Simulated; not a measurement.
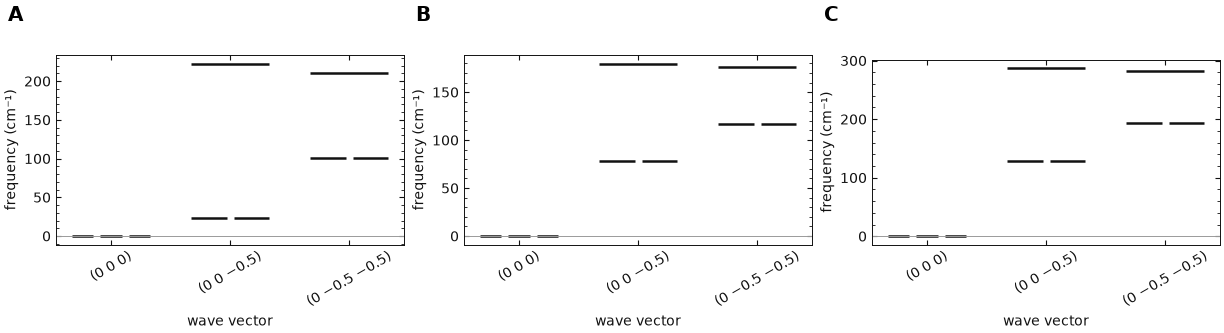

Each panel shows the phonon frequencies at several wave vectors (in fractions of the reciprocal vectors of the given cell) for one of these solids: Ag, Fm-3m (No. 225), 16.3 Å³/atom; Cu, Fm-3m (No. 225), 10.7 Å³/atom; W, Fm-3m (No. 225), 16.0 Å³/atom.

How it was computed, with an electronic-structure code: harmonic phonon frequencies at the irreducible points of a q mesh with atoms at rest in the given cell, q in fractions of the reciprocal cell vectors, no long-range term at q = 0, imaginary frequencies are negative, the first points where there are many; plane waves with PAW datasets. Level: LDA, no spin polarisation.

**Match the panels to the solids.**

A is W (modes from 0.0 to 222.2 cm⁻¹); B is Ag (modes from 0.0 to 179.4 cm⁻¹); C is Cu (modes from 0.0 to 286.9 cm⁻¹).

For Ag, limits of the calculation: metal sensitive to the k mesh.

For Cu, limits of the calculation: metal sensitive to the k mesh.

For W, limits of the calculation: levels loosely converged; metal sensitive to the k mesh; vibrations at or below zero.

Cost: 3 timed runs behind this (LDA phonon) took 2.8 to 3.2 min of wall time each, on one thread of AMD EPYC (Zen 3) or Intel Xeon at 2.5 GHz (Skylake/Cascade Lake). The hosts were shared, so the times are rough. The program was a development build.
